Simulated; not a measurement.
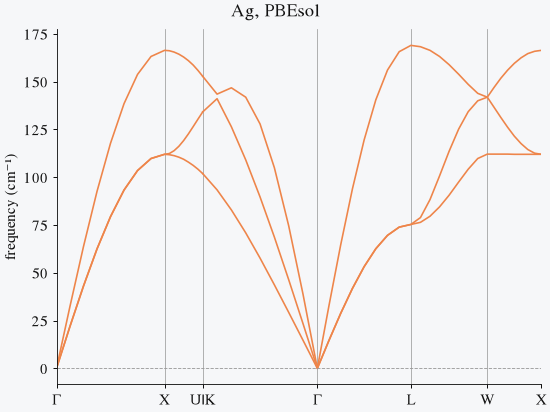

Plotted: phonon dispersion along Γ–X–U|K–Γ–L–W–X for Ag, space group Fm-3m (No. 225). Imaginary frequencies are drawn as negative.

Structure:
```
Ag
1.0
     0.00000    2.04063    2.04063
     2.04063    0.00000    2.04063
     2.04063    2.04063    0.00000
Ag
1
Direct
  0.00000 0.00000 0.00000
```

Calculation: harmonic phonon frequencies at points of high symmetry, interpolated from the force constants of a q mesh with the long-range term in polar insulators, imaginary frequencies are negative; plane waves with PAW datasets, Γ-centred k mesh. Level: PBEsol, no spin polarisation.

- wave cutoff: 420 eV
- k mesh: 20×20×20
- occupations: Fermi–Dirac
- smearing width: 0.15 eV
- volume relative to the relaxed cell: 1.02
- phonon method: linear response
- q mesh: 2×2×2

This calculation gives: highest frequency on the path 169.0 cm⁻¹ and lowest frequency at U 101.9 cm⁻¹.

Now the cell is compressed by 3.9 % in volume, to 16.33 Å³/atom. How do these quantities change?

The highest frequency on the path rises from 169.0 to 188.4 cm⁻¹ (+11 %) and the lowest frequency at U rises from 101.9 to 111.6 cm⁻¹ (+10 %). The shift of the highest frequency on the path amounts to a Grüneisen parameter of 2.72.

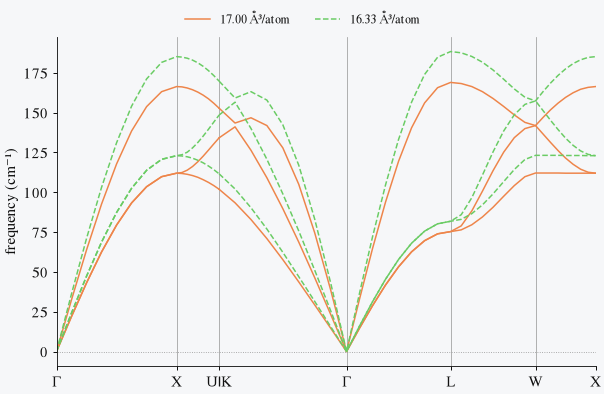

The two results together.

For both, limits of the calculation: metal sensitive to the k mesh.

Of two timed runs behind this (PBEsol phonon), the shorter needed 78 s of wall time and the longer 79 s, on one thread of Arm Neoverse V2. Launch command: `dft run input.yaml --threads 1 --pin off --max-ram 3072MiB --backend cpu --events-out ev --progress --plain --runs-dir out`. The hosts were shared, so the times are rough. The program was a development build.
